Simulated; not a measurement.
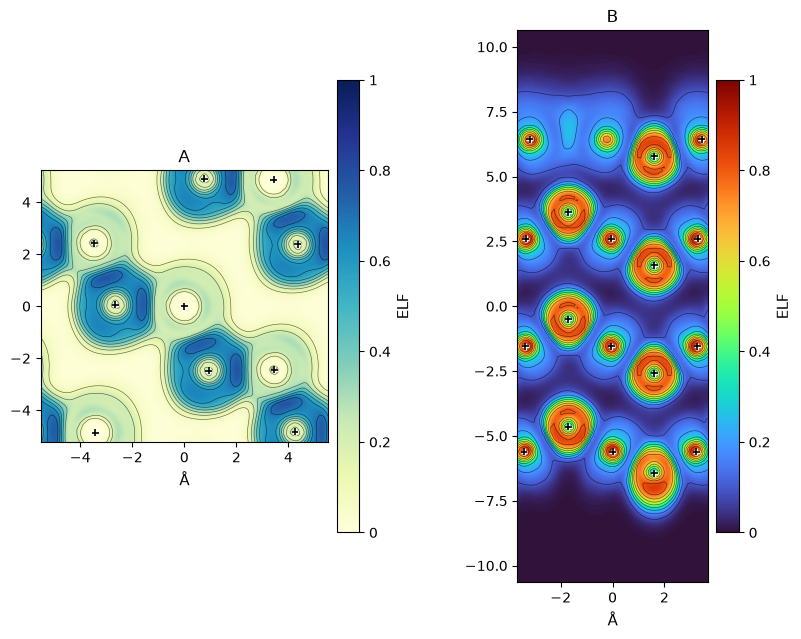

The electron localisation function of 2 systems, each on a plane through atoms (crosses mark nuclei in the plane).

The calculation used DFT PBE, scalar-relativistic, plane waves, PAW.

System 1: In7Ga8As17 (cell with a defect), the (010) plane of the calculation cell. 

System 2: CuO (slab), the (110) plane of the calculation cell, a cut from vacuum to vacuum. Computed without spin polarisation.

```yaml
crystal:
  lattice:
    - [4.17925, 0.00000, 0.00000]
    - [0.00020, 5.15133, 0.00000]
    - [0.00000, 0.00000, 28.52297]
  atoms:
    - { symbol: O, position: [0.00575, 0.25185, 0.27344] }
    - { symbol: O, position: [0.00575, 0.75185, 0.27344] }
    - { symbol: Cu, position: [0.23709, 0.00185, 0.30260] }
    - { symbol: Cu, position: [0.77441, 0.50185, 0.30260] }
    - { symbol: O, position: [0.50575, 0.25185, 0.33626] }
    - { symbol: O, position: [0.50575, 0.75185, 0.33626] }
    - { symbol: Cu, position: [0.75817, 0.00185, 0.37177] }
    - { symbol: Cu, position: [0.25333, 0.50185, 0.37177] }
    - { symbol: O, position: [0.00575, 0.25185, 0.40833] }
    - { symbol: O, position: [0.00575, 0.75185, 0.40833] }
    - { symbol: Cu, position: [0.25630, 0.00185, 0.44486] }
    - { symbol: Cu, position: [0.75520, 0.50185, 0.44486] }
    - { symbol: O, position: [0.50575, 0.25185, 0.48146] }
    - { symbol: O, position: [0.50575, 0.75185, 0.48146] }
    - { symbol: Cu, position: [0.75582, 0.00185, 0.51784] }
    - { symbol: Cu, position: [0.25568, 0.50185, 0.51784] }
    - { symbol: O, position: [0.00575, 0.25185, 0.55446] }
    - { symbol: O, position: [0.00575, 0.75185, 0.55446] }
    - { symbol: Cu, position: [0.25912, 0.00185, 0.59034] }
    - { symbol: Cu, position: [0.75238, 0.50185, 0.59034] }
    - { symbol: O, position: [0.50575, 0.25185, 0.62645] }
    - { symbol: O, position: [0.50575, 0.75185, 0.62645] }
    - { symbol: Cu, position: [0.75840, 0.00185, 0.66515] }
    - { symbol: Cu, position: [0.25310, 0.50185, 0.66515] }
    - { symbol: O, position: [0.00575, 0.25185, 0.70205] }
    - { symbol: O, position: [0.00575, 0.75185, 0.70205] }
    - { symbol: Cu, position: [0.32021, 0.00184, 0.72499] }
    - { symbol: Cu, position: [0.69129, 0.50186, 0.72499] }
```

**Match each panel to its system.**

Panel A is system 1, In7Ga8As17: the plane holds In, Ga and As. Ga–As (2.51 Å): the ELF peaks at about 0.80 between the atoms; a shared electron pair. Panel B is system 2, CuO: the plane holds O and Cu. Cu–O (1.81 Å): the ELF peaks at about 0.80 in the valence shell of O, 0.6 Å from its nucleus, and is about 0.30 at the midpoint (no shared electron pair shows on this line).

Time and hardware: of two timed runs behind this (PBE relaxation; inputs of 28 to 32 atoms), the shorter took 4.5 min of wall time and the longer 18 min, on 4 threads of Arm Neoverse V1 or Arm Neoverse V2. Launch command: `dft run input.yaml --threads 4 --pin off --max-ram 10240MiB --backend cpu --events-out ev --progress --plain --runs-dir out`. The hosts were shared, and the program was a development build.
